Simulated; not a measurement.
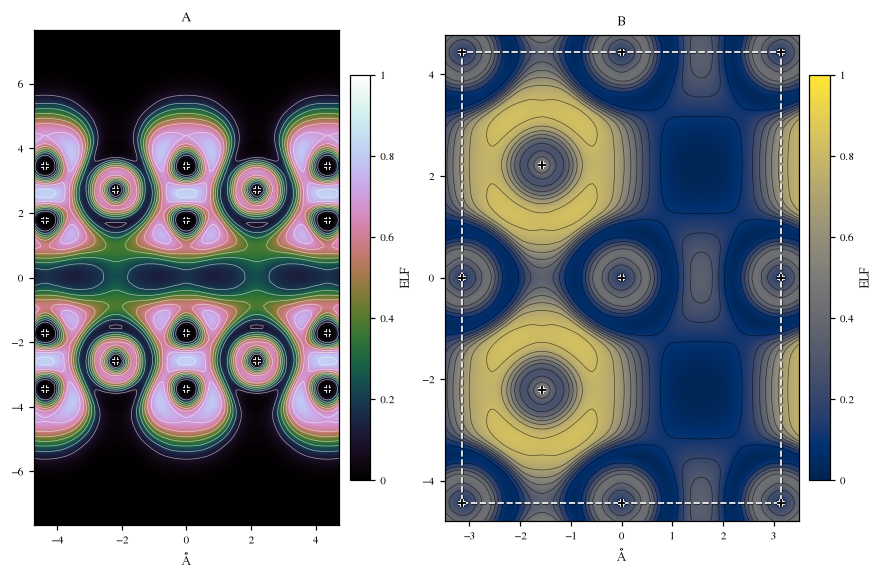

The electron localisation function of 2 systems, each on a plane through atoms (crosses mark nuclei in the plane).

Computed with an electronic-structure code, DFT PBE+D3(BJ), scalar-relativistic, plane waves, PAW.

System 1: TiB2 (slab), the (110) plane of the calculation cell, a cut from vacuum to vacuum. Relaxed with some atoms or directions held in place (force components of up to 1.1 eV/Å remain); computed without spin polarisation.

```
CELL_PARAMETERS angstrom
6.00746 0.00000 0.00000
0.00000 6.36331 0.00000
0.00000 0.00000 22.93681
ATOMIC_POSITIONS crystal
B 0.50000 0.25000 0.34878
B 0.50000 0.75000 0.34878
B 0.00000 0.25000 0.34878
B 0.00000 0.75000 0.34878
Ti 0.25000 0.00000 0.38659
Ti 0.25000 0.50000 0.38659
Ti 0.75000 0.00000 0.38659
Ti 0.75000 0.50000 0.38659
B 0.50000 0.25000 0.42439
B 0.50000 0.75000 0.42439
B 0.00000 0.25000 0.42439
B 0.00000 0.75000 0.42439
B 0.75000 0.25000 0.46220
B 0.75000 0.75000 0.46220
B 0.25000 0.25000 0.46220
B 0.25000 0.75000 0.46220
Ti 0.50000 0.00000 0.50066
Ti 0.50000 0.50000 0.50066
Ti 0.00000 0.00000 0.50066
Ti 0.00000 0.50000 0.50066
B 0.75000 0.25000 0.53861
B 0.75000 0.75000 0.53861
B 0.25000 0.25000 0.53861
B 0.25000 0.75000 0.53861
B 0.00000 0.25000 0.57636
B 0.00000 0.75000 0.57636
B 0.50000 0.25000 0.57636
B 0.50000 0.75000 0.57636
Ti 0.75000 0.00000 0.61763
Ti 0.75000 0.50000 0.61763
Ti 0.25000 0.00000 0.61763
Ti 0.25000 0.50000 0.61763
B 0.00000 0.25000 0.64967
B 0.00000 0.75000 0.64967
B 0.50000 0.25000 0.64967
B 0.50000 0.75000 0.64967
```

System 2: Mg2Si, the (110) plane of the conventional cell. Space group Fm-3m.

```yaml
crystal:
  lattice:
    - [6.27367, 0.00000, 0.00000]
    - [0.00000, 6.27367, 0.00000]
    - [0.00000, 0.00000, 6.27367]
  atoms:
    - { symbol: Mg, position: [0.25000, 0.25000, 0.25000] }
    - { symbol: Mg, position: [0.75000, 0.75000, 0.25000] }
    - { symbol: Mg, position: [0.75000, 0.25000, 0.75000] }
    - { symbol: Mg, position: [0.25000, 0.75000, 0.75000] }
    - { symbol: Mg, position: [0.75000, 0.25000, 0.25000] }
    - { symbol: Mg, position: [0.25000, 0.75000, 0.25000] }
    - { symbol: Mg, position: [0.25000, 0.25000, 0.75000] }
    - { symbol: Mg, position: [0.75000, 0.75000, 0.75000] }
    - { symbol: Si, position: [0.00000, 0.00000, 0.00000] }
    - { symbol: Si, position: [0.50000, 0.50000, 0.00000] }
    - { symbol: Si, position: [0.50000, 0.00000, 0.50000] }
    - { symbol: Si, position: [0.00000, 0.50000, 0.50000] }
```

Question: Which map belongs to which system?

Answer: Panel A is system 1, TiB2: the plane holds B and Ti. B–B (1.68 Å): the ELF peaks at about 0.80 between the atoms. Panel B is system 2, Mg2Si: the plane holds Mg and Si. Mg–Si (2.72 Å): the ELF peaks at about 0.85 in the valence shell of Si, 1.1 Å from its nucleus, and is about 0.80 at the midpoint.

Wall-clock times: PBE+D3(BJ) cell relaxation (3 atoms), 4.3 s; PBE+D3(BJ) relaxation (36 atoms), 93 s. They ran on 4 threads of Arm Neoverse V1. Launch command of the longer: `dft run input.yaml --threads 4 --pin off --max-ram 10240MiB --backend cpu --events-out ev --progress --plain --runs-dir out`. The times give a sense of scale, and aren't a controlled comparison. The hosts were shared with other jobs. The program was a development build.
